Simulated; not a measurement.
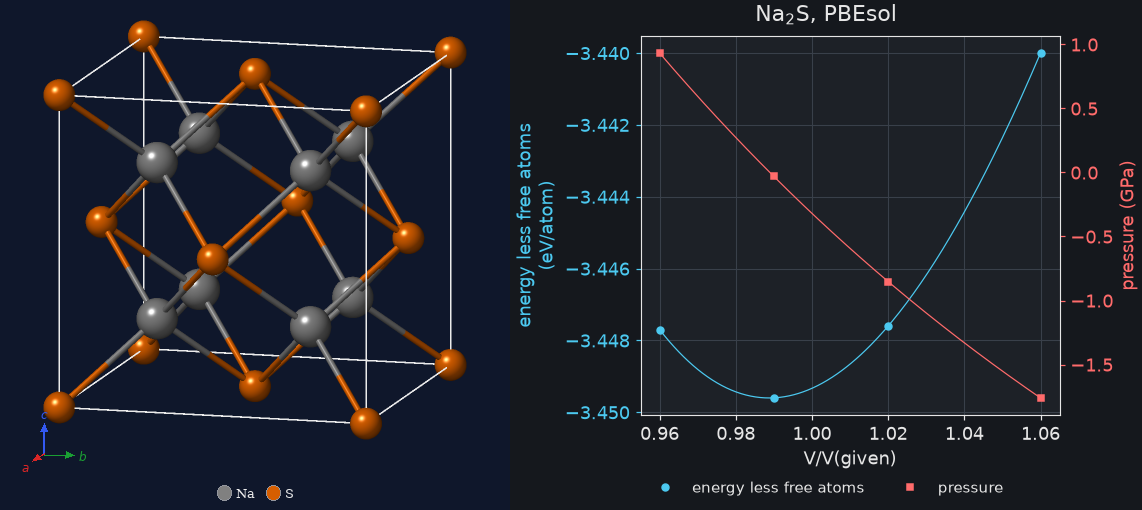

The plot gives the computed energy less free atoms and pressure against V/V(given) for Na₂S, space group Fm-3m (No. 225). The conventional cell is drawn beside the plot.

Starting cell:
```
Na S
1.0
     0.00000    3.26300    3.26300
     3.26300    0.00000    3.26300
     3.26300    3.26300    0.00000
Na S
2 1
Direct
  0.25000 0.25000 0.25000
  0.75000 0.75000 0.75000
  0.00000 0.00000 0.00000
```

Calculation: periodic Kohn-Sham DFT of a crystal at fixed atoms, scaled to the stated factor times the given cell; pressure positive in compression, energy less spherical unpolarised free atoms. Level: PBEsol.

| setting | value |
| --- | --- |
| method | all-electron LAPW |
| relativity | scalar |
| k mesh | 8×8×8 |
| occupations | Fermi–Dirac |
| smearing width | 0.02 eV |
| basis error target | 1 (meV/atom) |
| nucleus | Gaussian |

V(given) is 23.16 Å³/atom.

Question: At which V/V(given) is the energy less free atoms least?

Answer: The lowest computed point is at V/V(given) 0.99 (−3.4496 eV/atom).

Question: Read off the course of the pressure.

Answer: It falls from 0.933 GPa at V/V(given) 0.96 to −1.761 GPa at 1.06, and changes sign near 0.99.

Run times: 4 timed runs behind this (inputs of 3 atoms) took 7.1 to 8.4 s of wall time each, on one thread of Arm Neoverse V1. Launch command: `dft run input.yaml --threads 1 --pin off --max-ram 4096MiB --backend cpu --events-out ev --progress --plain --runs-dir out`. The hosts were shared, and the program was a development build.
